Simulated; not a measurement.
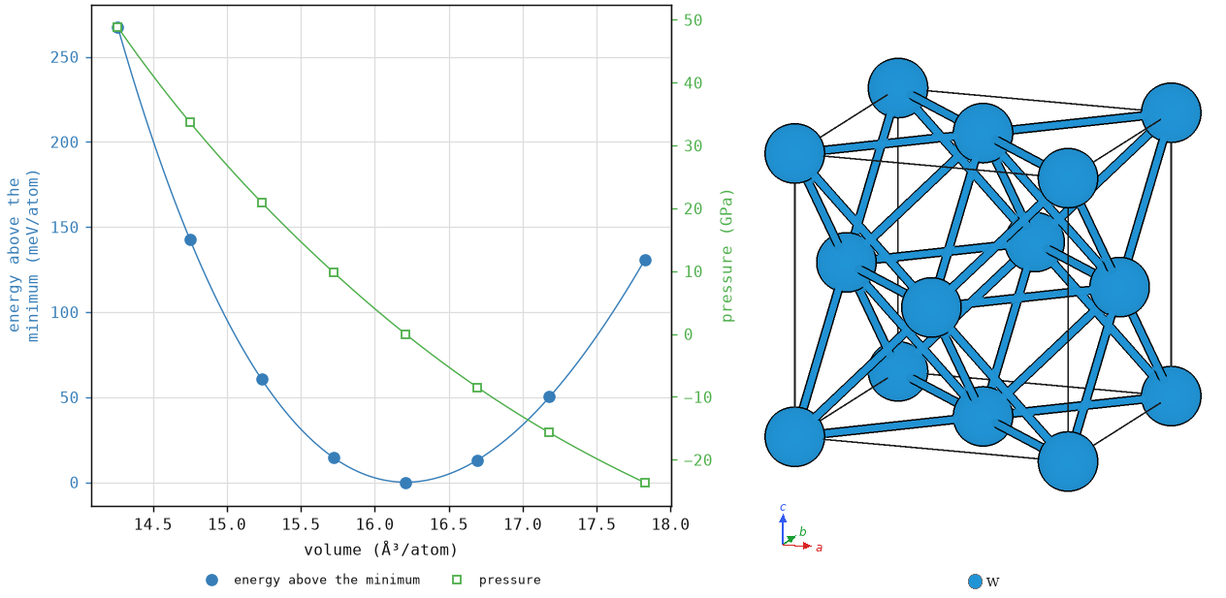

Calculation: third-order Birch-Murnaghan fit to density functional energies at scaled volumes of the given relaxed cell, shape and atoms relaxed at each volume; energies count from the fitted minimum; plane waves with PAW datasets, Γ-centred k mesh. Level: r2SCAN, no spin polarisation.

| setting | value |
| --- | --- |
| wave cutoff | 500 eV |
| k mesh | 18×18×18 |
| occupations | Gaussian |
| smearing width | 0.1 eV |

Cell as given: a = 2.841 Å, b = 2.841 Å, c = 2.841 Å, α = 60.00°, β = 60.00°, γ = 60.00°; 1 atom.

**Figure.** Energy above the minimum and pressure against volume for W, space group Fm-3m (No. 225). The conventional cell is drawn beside the plot.

A third-order Birch–Murnaghan fit gives V0 = 16.21 Å³/atom, B0 = 301 GPa and B′ = 3.7. The energy above the minimum is 267.3 meV/atom at volume 14.262 Å³/atom and 130.8 meV/atom at 17.827 Å³/atom; the lowest computed point is at volume 16.207 Å³/atom (−0.3 meV/atom), in a single well. The pressure falls from 48.81 GPa at volume 14.262 Å³/atom to −23.67 GPa at 17.827 Å³/atom, and changes sign near 16.21 Å³/atom. The solid is metallic at every point.

Wall-clock times, where recorded: r2SCAN single point (7 runs), 3.3 to 5.3 s each; r2SCAN cell relaxation, 15 s. They ran on one thread of AMD EPYC 7R43 (Zen 3) or Intel Xeon Platinum 8375C (Ice Lake). Each time covers all that its run computed. The hosts were shared, and the program was a development build.
